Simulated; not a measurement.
# Ta$_{36}$SeN$_{17}$: single-point calculation (part 2 of 2)

Ta$_{36}$SeN$_{17}$ (defect cell, 54 atoms in the cell); DFT PBE, scalar-relativistic, plane waves, PAW, spin-polarised; cutoff 420 eV, 3×3×1 k-mesh, Gaussian smearing of 0.05 eV, collinear spins. The structure derives from a Materials Project entry.

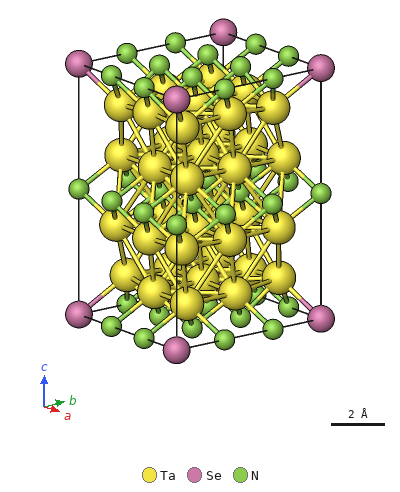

The structure as given in the input (ball-and-stick view of the cell of the calculation, seen slightly off an axis). An atom can appear more than once, as a periodic image.

### Output, continued
```
--- Forces (eV/Å), atoms counted from 1 ---
  atom   1  Ta    -0.00163815    -0.00181181     0.01657797
  atom   2  Ta     0.00884585     0.00388924     0.00984582
  atom   3  Ta    -0.00029823    -0.00323614     0.00151685
  atom   4  Ta    -0.00062715     0.00706694     0.00506879
  atom   5  Ta    -0.00171808     0.00099618    -0.00060484
  atom   6  Ta     0.00554645    -0.00278895     0.00647835
  atom   7  Ta     0.00115413    -0.01960781    -0.01094507
  atom   8  Ta     0.00778778    -0.00601571    -0.00096586
  atom   9  Ta    -0.01827553     0.00952494    -0.01265613
  atom  10  Ta    -0.00072260     0.00206210    -0.00471468
  atom  11  Ta     0.00257031     0.00215750     0.00165155
  atom  12  Ta    -0.00544843    -0.00211805     0.00710114
  atom  13  Ta     0.00174211    -0.00061258     0.02327443
  atom  14  Ta    -0.01055851     0.00522664     0.01232988
  atom  15  Ta     0.01603811     0.00903215    -0.01241918
  atom  16  Ta     0.00237233     0.00262397    -0.00093139
  atom  17  Ta    -0.00250373     0.00377017     0.01793712
  atom  18  Ta     0.00089430    -0.01093831     0.00988530
  atom  19  Ta     0.00039131     0.00969459    -0.01128469
  atom  20  Ta     0.00132479     0.00029504    -0.02016634
  atom  21  Ta     0.00394518    -0.00738343     0.00439584
  atom  22  Ta    -0.01666979    -0.00892689     0.01106316
  atom  23  Ta     0.00314223    -0.00229394    -0.00906692
  atom  24  Ta    -0.00253264    -0.00055505    -0.01784740
  atom  25  Ta     0.00247962     0.00306898    -0.00582113
  atom  26  Ta    -0.00347421    -0.00031224     0.00059015
  atom  27  Ta     0.00200568     0.00165751     0.00332757
  atom  28  Ta     0.01712206    -0.01183891     0.01272007
  atom  29  Ta     0.00078325     0.00034739     0.00379909
  atom  30  Ta     0.00114313     0.01871303     0.01211139
  atom  31  Ta    -0.00524155     0.00250524    -0.00601662
  atom  32  Ta    -0.00110026    -0.00111653    -0.00267944
  atom  33  Ta    -0.00111563    -0.00489043    -0.00786735
  atom  34  Ta    -0.00121308     0.00272947     0.00061717
  atom  35  Ta    -0.00651342    -0.00445531    -0.01332929
  atom  36  Ta    -0.00228219     0.00265337    -0.01949872
  atom  37  Se    -0.00121449    -0.00055628     0.00463207
  atom  38  N     -0.00037433     0.00000260    -0.00032195
  atom  39  N     -0.00369072     0.01118630     0.00101228
  atom  40  N     -0.00213009     0.00287455     0.00008282
  atom  41  N      0.00479803    -0.00995786    -0.00259521
  atom  42  N      0.00253369    -0.00513507     0.00183446
  atom  43  N      0.00999735     0.00081148    -0.00045944
  atom  44  N      0.00539852     0.00046621    -0.00116894
  atom  45  N      0.00618239     0.00755621    -0.00162755
  atom  46  N      0.00359336     0.00439364     0.00067459
  atom  47  N     -0.00007819    -0.00091254    -0.00725919
  atom  48  N     -0.00186064     0.00366709    -0.01282954
  atom  49  N     -0.01201882     0.00250909    -0.00092953
  atom  50  N     -0.00417432    -0.00022508    -0.00080954
  atom  51  N      0.00201766    -0.00041364     0.00576170
  atom  52  N      0.00093450     0.00060260     0.01195670
  atom  53  N     -0.00573262    -0.01105230    -0.00082829
  atom  54  N     -0.00153678    -0.00492949    -0.00060324
  max |Σ_I F_I| component: 1.20e-6 eV/Å
--- Band table (eV; the first three rows and the last of 10) ---
  k-point 0 ↑: bands = ["-48.7752", "-48.7659", "-48.7509", "-48.7509", "-48.7461", "-48.7461", "-48.7427", "-48.7359", "-48.7349", "-48.7349", ... 133 levels left out ..., "-14.8479", "-14.8267", "-14.8267", "-14.8235", "-14.8234", "-14.7610", "2.4433", "2.6863", "2.9989", "3.0362", "3.0737", "3.1092", "3.1092", "3.1397", "3.1398", "3.2074", "3.2076", "3.2219", "3.2220", "3.2221", "3.2910", "3.3597", "3.4640", "3.8705", "10.8012", "11.4590", "11.4591", "11.4779", "11.5867",
      "11.5868", "11.6183", "11.6183", "11.7200", "11.7201", "11.7963", "11.7963", "11.8646", "12.0238", "12.1074", "12.1074", "12.2518", "12.2519", "12.4523", "12.4523", "12.5683", "12.5683", "12.8931", "12.9523", "12.9955", "12.9956", "13.0239", "13.0408", "13.0411", "13.0613", "13.0785", "13.0786", "13.1268", "13.1270", "13.4331", "13.5215", "13.5551", "13.5552", "13.5587", "13.5930", "13.5932", "13.6246", "13.6517", "13.6518", "13.6913",
      "13.7482", "13.7724", "13.7726", "13.7769", "13.8177", "13.8179", "14.0761", "14.5392", "14.5395", "14.9025", "15.6771", "15.6771", "15.6938", "15.6939", "15.7352", "15.8062", "16.3369", "16.3370", "16.3983", "16.4355", "16.4431", "16.4432", "16.4913", "16.5151", "16.7583", "16.7714", "16.7715", "16.8397", "16.8398", "16.8988", "16.9432", "17.0190", "17.0191", "17.0844", "17.0845", "17.1369", "17.1370", "17.1437", "17.1438", "17.2114",
      "17.2493", "17.2882", "17.3349", "17.5649", "17.8094", "17.8095", "17.8600", "17.8601", "17.9613", "17.9615", "17.9737", "17.9738", "17.9825", "18.0424", "18.1494", "18.1814", "18.1814", "18.2382", "18.2382", "18.2836", "18.7831", "18.7831", "19.1727", "19.4897", "19.4898", "19.5880", "19.5881", "19.6606", "19.9275", "19.9277", "20.0316", "20.0477", "20.0610", "20.0612", "20.1936", "20.2152", "20.2579", "20.2581", "20.3214", "20.3220",
      "20.3221", "20.4712", "20.5328", "20.5328", "20.5449", "20.5450", "20.5931", "20.7227", "20.7228", "20.7606", "20.7606", "20.9571", "20.9573", "20.9698", "21.0631", "21.0634", "21.2427", "21.2432", "21.2998", "21.4262", "21.4262", "21.5320", "21.5321", "21.6043", "21.6765", "21.6964", "21.8369", "21.8371", "21.8707", "21.9154", "21.9156", "21.9830", "22.0491", "22.0492", "22.0521", "22.1609", "22.1610", "22.1840", "22.1841", "22.1846",
      "22.1848", "22.2077", "22.2528", "22.2530", "22.2775", "22.3161", "22.3591", "22.3591", "22.3660", "22.4485", "22.4487"]
  k-point 1 ↑: bands = ["-48.7732", "-48.7679", "-48.7513", "-48.7501", "-48.7470", "-48.7458", "-48.7415", "-48.7382", "-48.7351", "-48.7329", ... 133 levels left out ..., "-14.8508", "-14.8401", "-14.8316", "-14.8214", "-14.8068", "-14.7671", "2.5707", "2.7634", "2.8499", "2.9505", "2.9802", "3.0606", "3.0938", "3.1431", "3.1624", "3.2148", "3.2280", "3.2557", "3.2666", "3.3179", "3.3236", "3.3260", "3.4213", "3.8694", "11.1317", "11.3367", "11.4006", "11.5287", "11.6176",
      "11.6625", "11.7422", "11.7570", "11.7950", "11.8378", "11.8767", "11.8792", "11.9415", "11.9779", "11.9969", "12.1104", "12.1704", "12.2726", "12.4934", "12.6641", "12.6957", "12.7426", "12.7603", "12.8574", "12.9130", "12.9136", "12.9700", "13.0153", "13.0602", "13.1083", "13.1811", "13.2100", "13.2535", "13.2991", "13.3021", "13.3404", "13.3606", "13.3689", "13.3925", "13.4109", "13.4656", "13.4745", "13.4957", "13.5290", "13.5407",
      "13.5640", "13.5862", "13.6366", "13.7027", "13.7301", "13.8064", "13.8979", "14.0181", "14.5014", "15.3286", "15.5865", "15.7092", "15.7800", "16.0688", "16.1055", "16.1619", "16.1872", "16.2501", "16.3344", "16.4587", "16.5297", "16.5661", "16.7807", "16.8011", "16.8044", "16.8235", "16.9335", "16.9452", "16.9652", "17.0109", "17.0201", "17.1000", "17.1306", "17.1658", "17.1803", "17.2001", "17.2107", "17.2893", "17.3137", "17.3590",
      "17.4195", "17.4536", "17.4751", "17.5022", "17.5317", "17.5956", "17.7254", "17.7320", "17.7483", "17.8728", "17.8742", "17.9081", "17.9383", "18.0075", "18.0365", "18.0608", "18.1150", "18.1535", "18.2274", "18.3003", "18.3689", "18.5073", "18.9022", "19.0066", "19.0959", "19.1271", "19.1952", "19.2399", "19.4263", "19.5043", "19.6888", "19.6894", "19.7207", "19.8542", "19.8875", "19.9308", "20.1086", "20.1968", "20.2796", "20.3931",
      "20.5153", "20.5367", "20.6293", "20.6925", "20.7252", "20.8006", "20.8212", "20.8437", "20.9082", "20.9723", "21.0566", "21.0824", "21.1364", "21.1393", "21.2164", "21.2398", "21.2735", "21.3456", "21.4119", "21.5018", "21.5504", "21.5565", "21.5569", "21.5976", "21.6309", "21.6412", "21.7059", "21.7576", "21.7662", "21.7876", "21.8855", "21.9278", "21.9812", "22.0190", "22.0209", "22.1066", "22.1760", "22.1860", "22.2230", "22.3001",
      "22.3485", "22.4045", "22.4433", "22.4726", "22.5043", "22.5854", "22.6502", "22.6618", "22.7367", "22.8037", "22.8198"]
  k-point 2 ↑: bands = ["-48.7732", "-48.7679", "-48.7512", "-48.7501", "-48.7470", "-48.7457", "-48.7415", "-48.7382", "-48.7351", "-48.7329", ... 133 levels left out ..., "-14.8508", "-14.8402", "-14.8317", "-14.8215", "-14.8067", "-14.7671", "2.5707", "2.7634", "2.8499", "2.9505", "2.9802", "3.0606", "3.0938", "3.1431", "3.1624", "3.2148", "3.2280", "3.2557", "3.2667", "3.3178", "3.3235", "3.3260", "3.4213", "3.8694", "11.1317", "11.3367", "11.4007", "11.5287", "11.6176",
      "11.6624", "11.7422", "11.7570", "11.7951", "11.8378", "11.8768", "11.8793", "11.9416", "11.9779", "11.9969", "12.1103", "12.1704", "12.2725", "12.4934", "12.6641", "12.6957", "12.7425", "12.7603", "12.8574", "12.9130", "12.9136", "12.9700", "13.0152", "13.0602", "13.1082", "13.1811", "13.2100", "13.2535", "13.2990", "13.3021", "13.3404", "13.3606", "13.3689", "13.3924", "13.4109", "13.4655", "13.4745", "13.4957", "13.5290", "13.5407",
      "13.5640", "13.5862", "13.6366", "13.7027", "13.7301", "13.8067", "13.8982", "14.0181", "14.5012", "15.3286", "15.5865", "15.7093", "15.7800", "16.0688", "16.1055", "16.1618", "16.1873", "16.2501", "16.3344", "16.4587", "16.5297", "16.5661", "16.7806", "16.8012", "16.8043", "16.8235", "16.9334", "16.9452", "16.9652", "17.0109", "17.0201", "17.1001", "17.1306", "17.1657", "17.1803", "17.2001", "17.2108", "17.2893", "17.3138", "17.3590",
      "17.4195", "17.4536", "17.4751", "17.5023", "17.5317", "17.5956", "17.7254", "17.7319", "17.7483", "17.8728", "17.8742", "17.9081", "17.9384", "18.0075", "18.0364", "18.0607", "18.1151", "18.1535", "18.2274", "18.3004", "18.3689", "18.5073", "18.9021", "19.0067", "19.0958", "19.1271", "19.1951", "19.2397", "19.4262", "19.5042", "19.6888", "19.6895", "19.7207", "19.8541", "19.8874", "19.9307", "20.1085", "20.1968", "20.2796", "20.3930",
      "20.5155", "20.5365", "20.6293", "20.6926", "20.7253", "20.8006", "20.8212", "20.8439", "20.9082", "20.9722", "21.0568", "21.0822", "21.1365", "21.1391", "21.2165", "21.2398", "21.2736", "21.3459", "21.4119", "21.5017", "21.5503", "21.5565", "21.5568", "21.5975", "21.6310", "21.6412", "21.7058", "21.7575", "21.7661", "21.7877", "21.8856", "21.9278", "21.9811", "22.0190", "22.0209", "22.1065", "22.1760", "22.1862", "22.2231", "22.3002",
      "22.3485", "22.4047", "22.4433", "22.4725", "22.5045", "22.5853", "22.6501", "22.6618", "22.7367", "22.8038", "22.8198"]
  k-point 4 ↓: bands = ["-48.7732", "-48.7679", "-48.7512", "-48.7501", "-48.7470", "-48.7457", "-48.7415", "-48.7382", "-48.7351", "-48.7329", ... 133 levels left out ..., "-14.8508", "-14.8402", "-14.8317", "-14.8216", "-14.8067", "-14.7671", "2.5707", "2.7634", "2.8499", "2.9505", "2.9802", "3.0606", "3.0938", "3.1431", "3.1624", "3.2148", "3.2280", "3.2557", "3.2667", "3.3178", "3.3235", "3.3260", "3.4213", "3.8694", "11.1317", "11.3367", "11.4006", "11.5286", "11.6176",
      "11.6624", "11.7422", "11.7570", "11.7950", "11.8378", "11.8767", "11.8793", "11.9415", "11.9779", "11.9969", "12.1104", "12.1705", "12.2726", "12.4934", "12.6641", "12.6957", "12.7426", "12.7603", "12.8574", "12.9130", "12.9136", "12.9700", "13.0153", "13.0603", "13.1083", "13.1811", "13.2101", "13.2535", "13.2991", "13.3021", "13.3403", "13.3606", "13.3690", "13.3924", "13.4110", "13.4656", "13.4745", "13.4957", "13.5290", "13.5407",
      "13.5640", "13.5862", "13.6366", "13.7027", "13.7301", "13.8065", "13.8982", "14.0182", "14.5010", "15.3287", "15.5864", "15.7093", "15.7800", "16.0688", "16.1055", "16.1618", "16.1873", "16.2502", "16.3345", "16.4587", "16.5297", "16.5661", "16.7806", "16.8011", "16.8043", "16.8235", "16.9334", "16.9452", "16.9651", "17.0109", "17.0201", "17.1000", "17.1306", "17.1657", "17.1803", "17.2002", "17.2107", "17.2893", "17.3137", "17.3590",
      "17.4195", "17.4535", "17.4751", "17.5022", "17.5316", "17.5955", "17.7254", "17.7321", "17.7483", "17.8728", "17.8742", "17.9081", "17.9382", "18.0075", "18.0365", "18.0608", "18.1151", "18.1534", "18.2274", "18.3004", "18.3689", "18.5071", "18.9024", "19.0066", "19.0958", "19.1272", "19.1953", "19.2400", "19.4265", "19.5041", "19.6889", "19.6894", "19.7207", "19.8543", "19.8875", "19.9305", "20.1086", "20.1968", "20.2796", "20.3929",
      "20.5154", "20.5365", "20.6293", "20.6925", "20.7253", "20.8006", "20.8211", "20.8436", "20.9081", "20.9723", "21.0566", "21.0821", "21.1364", "21.1393", "21.2163", "21.2399", "21.2736", "21.3456", "21.4120", "21.5018", "21.5505", "21.5565", "21.5569", "21.5976", "21.6308", "21.6413", "21.7058", "21.7575", "21.7663", "21.7877", "21.8858", "21.9279", "21.9811", "22.0190", "22.0209", "22.1065", "22.1761", "22.1861", "22.2229", "22.3001",
      "22.3486", "22.4046", "22.4434", "22.4726", "22.5042", "22.5854", "22.6502", "22.6619", "22.7368", "22.8037", "22.8197"]
--- Löwdin populations: 54 sites ---
  site symbol       q [e]    m [muB]
     0     Ta     12.5757     0.0000
     1     Ta     12.6914     0.0000
     2     Ta     12.5622    -0.0000
     3     Ta     12.5389     0.0000
     4     Ta     12.5623     0.0000
     5     Ta     12.5389     0.0000
     6     Ta     12.5462    -0.0000
     7     Ta     12.5715     0.0000
     8     Ta     12.5464     0.0000
     9     Ta     12.5716     0.0000
    10     Ta     12.5623     0.0000
    11     Ta     12.5388     0.0000
    12     Ta     12.5758     0.0000
    13     Ta     12.6913     0.0000
    14     Ta     12.5462    -0.0000
    15     Ta     12.5715     0.0000
    16     Ta     12.5758     0.0000
    17     Ta     12.6913     0.0000
    18     Ta     12.6913     0.0000
    19     Ta     12.5757     0.0000
    20     Ta     12.5716     0.0000
    21     Ta     12.5463     0.0000
    22     Ta     12.6913     0.0000
    23     Ta     12.5758     0.0000
    24     Ta     12.5389     0.0000
    25     Ta     12.5622     0.0000
    26     Ta     12.5714     0.0000
    27     Ta     12.5461     0.0000
    28     Ta     12.5715     0.0000
    29     Ta     12.5464     0.0000
    30     Ta     12.5389     0.0000
    31     Ta     12.5623     0.0000
    32     Ta     12.5389     0.0000
    33     Ta     12.5623     0.0000
    34     Ta     12.6913     0.0000
    35     Ta     12.5757     0.0000
    36     Se     15.8878    -0.0000
    37      N      5.6422    -0.0000
    38      N      5.6849    -0.0000
    39      N      5.6719    -0.0000
    40      N      5.6850    -0.0000
    41      N      5.6718    -0.0000
    42      N      5.6850    -0.0000
    43      N      5.6718    -0.0000
    44      N      5.6849    -0.0000
    45      N      5.6719    -0.0000
    46      N      5.6676    -0.0000
    47      N      5.6623    -0.0000
    48      N      5.6850    -0.0000
    49      N      5.6720    -0.0000
    50      N      5.6675    -0.0000
    51      N      5.6623    -0.0000
    52      N      5.6850    -0.0000
    53      N      5.6718    -0.0000
  spilling = 0.006596 (of n_electrons = 569.000000)
--- Bader charges: 54 sites ---
  site symbol  charge [e]  shift [e]    m [muB]
     0     Ta      0.9182     0.0006     0.0000
     1     Ta      0.6151     0.0015     0.0000
     2     Ta      0.9834     0.0005     0.0000
     3     Ta      0.9273     0.0005     0.0000
     4     Ta      0.9838     0.0005     0.0000
     5     Ta      0.9270     0.0005     0.0000
     6     Ta      0.8792     0.0005     0.0000
     7     Ta      0.9075     0.0008     0.0000
     8     Ta      0.8791     0.0005     0.0000
     9     Ta      0.9077     0.0008     0.0000
    10     Ta      0.9835     0.0005     0.0000
    11     Ta      0.9272     0.0005     0.0000
    12     Ta      0.9177     0.0006     0.0000
    13     Ta      0.6154     0.0015     0.0000
    14     Ta      0.8794     0.0005     0.0000
    15     Ta      0.9076     0.0008     0.0000
    16     Ta      0.9181     0.0006     0.0000
    17     Ta      0.6151     0.0015     0.0000
    18     Ta      0.6153     0.0015     0.0000
    19     Ta      0.9180     0.0006     0.0000
    20     Ta      0.9078     0.0008     0.0000
    21     Ta      0.8791     0.0005     0.0000
    22     Ta      0.6150     0.0015     0.0000
    23     Ta      0.9180     0.0006     0.0000
    24     Ta      0.9271     0.0005     0.0000
    25     Ta      0.9837     0.0005     0.0000
    26     Ta      0.9079     0.0008     0.0000
    27     Ta      0.8794     0.0005     0.0000
    28     Ta      0.9078     0.0008     0.0000
    29     Ta      0.8792     0.0005     0.0000
    30     Ta      0.9275     0.0005     0.0000
    31     Ta      0.9835     0.0005     0.0000
    32     Ta      0.9269     0.0005     0.0000
    33     Ta      0.9837     0.0005     0.0000
    34     Ta      0.6150     0.0015     0.0000
    35     Ta      0.9181     0.0006     0.0000
    36     Se     -1.1719     0.0058     0.0000
    37      N     -1.8299     0.0002     0.0000
    38      N     -1.7625     0.0015     0.0000
    39      N     -1.7766     0.0012     0.0000
    40      N     -1.7625     0.0015     0.0000
    41      N     -1.7767     0.0012     0.0000
    42      N     -1.7625     0.0015     0.0000
    43      N     -1.7767     0.0012     0.0000
    44      N     -1.7625     0.0015     0.0000
    45      N     -1.7766     0.0012     0.0000
    46      N     -1.7837     0.0012     0.0000
    47      N     -1.7906     0.0009     0.0000
    48      N     -1.7624     0.0015     0.0000
    49      N     -1.7766     0.0012     0.0000
    50      N     -1.7838     0.0012     0.0000
    51      N     -1.7906     0.0009     0.0000
    52      N     -1.7624     0.0015     0.0000
    53      N     -1.7767     0.0012     0.0000
  estimated error of the sums over rays = 7.8e-4 e
```

### Summary

- outcome: converged
- electrons treated: 569
- free energy: −369597.0986 eV
- Fermi energy: 19.733 eV
- gap on the k-point mesh: none (metallic)
- net moment of the cell: 0.00 μB
- integrated absolute moment: 0.00 μB
- largest force (length of the vector): 0.024 eV/Å
- hardware: 8 threads of AMD EPYC (Zen 5), 32 GiB of memory available, shared host
- wall time: 96 s (CPU time 12 min)
- peak memory: 8.9 GiB

### Notes

Warnings of the run: starting moments were lost or changed. Spin–orbit coupling is left out, which matters for Ta. The k-point mesh may be coarse for a cell of this size, so the results may not be converged.
